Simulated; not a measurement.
The cell of Cs2O (R-3m). Origin of the cell: the geometry relaxed in a fixed cell with the program, DFT PBE, scalar-relativistic, plane waves, PAW.

```xyz
9
Lattice="4.2560 0.0000 0.0000 -2.1280 3.6858 0.0000 0.0000 0.0000 18.9900" Properties=species:S:1:pos:R:3 pbc="T T T"
Cs    0.0000    2.4572   17.5172
Cs    0.0000    0.0000   14.1328
O     0.0000    0.0000    0.0000
Cs    0.0000    0.0000    4.8572
Cs    2.1280    1.2286    1.4728
O     2.1280    1.2286    6.3300
Cs    2.1280    1.2286   11.1872
Cs    0.0000    2.4572    7.8028
O     0.0000    2.4572   12.6600
```

Take as void every point where the procrystal density (the sum of the densities of spherically averaged neutral Hartree-Fock atoms) is below 0.01 e/bohr³. From Rb on the atoms have core potentials, so only their outer electrons count. What do the voids look like?

Answer. The voids take about 46 % of the cell (140 Å³ of 297.9 Å³) and are bounded by about 230 Å² of surface per cell. Where they connect, they form a three-dimensional network.

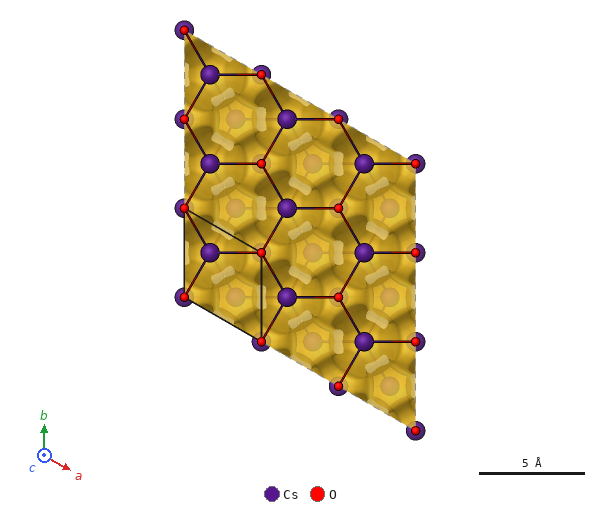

The voids drawn in 3×3×1 cells, view along the c axis. Pale faces close the region where the drawn box cuts it.

Cost: the PBE relaxation behind this (3 atoms in its input) took 60 s of wall time on one thread of Intel Xeon Platinum 8488C (Sapphire Rapids). Command: `dft run input.yaml --threads 1 --pin off --max-ram 2560MiB --backend cpu --events-out ev --progress --plain --runs-dir out`. The host was shared, and the program was a development build.
